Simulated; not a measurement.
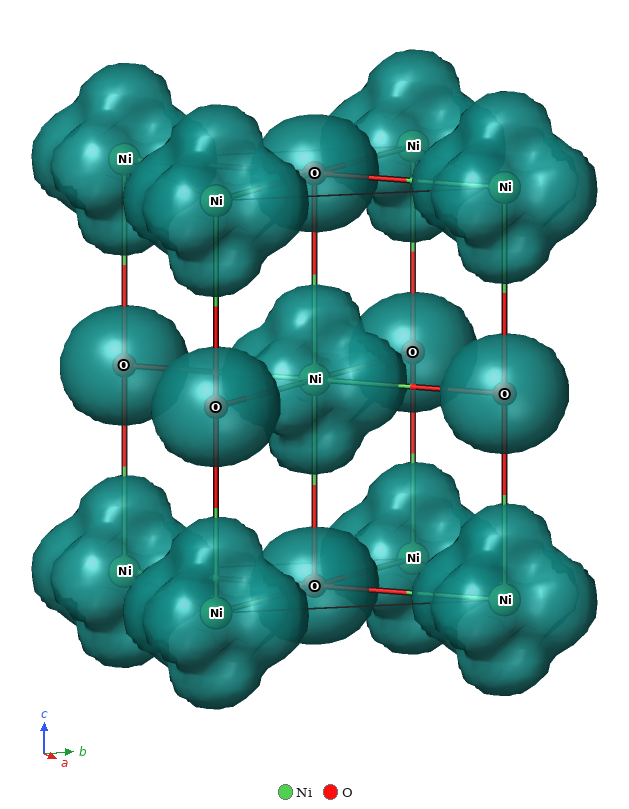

NiO. Isosurfaces of the spin density at +0.06 (teal) and −0.06 e/Å³ (pink), seen slightly off an axis. Sticks mark near contacts.

Space group I4/mmm; changed on purpose from its base cell (band edges of the strained film's bulk); spin-polarised.

Computed with DFT PBEsol, scalar-relativistic, plane waves, PAW.

```
CELL_PARAMETERS angstrom
2.94645 0.00000 0.00000
0.00000 2.94645 0.00000
0.00000 0.00000 4.05527
ATOMIC_POSITIONS crystal
Ni 0.00000 0.00000 0.00000
Ni 0.50000 0.50000 0.50000
O 0.00000 0.00000 0.50000
O 0.50000 0.50000 0.00000
```

**Describe the spin distribution.**

The largest spin moments sit on Ni: +1.0 μB (×2) in one cell of 4 atoms, with smaller moments on other sites: O (up to +0.19 μB): parallel moments (a ferromagnetic arrangement) in this solution. The cell of the calculation (2 atoms) carries 1.3 μB of net spin moment. Only one sign reaches the isovalue.

Cost: the PBEsol single point behind this (2 atoms in its input) took 18 s of wall time on 4 threads of Arm Neoverse V1, with a peak memory of 0.62 GiB. The host was shared, so the time is rough. The program was a development build.
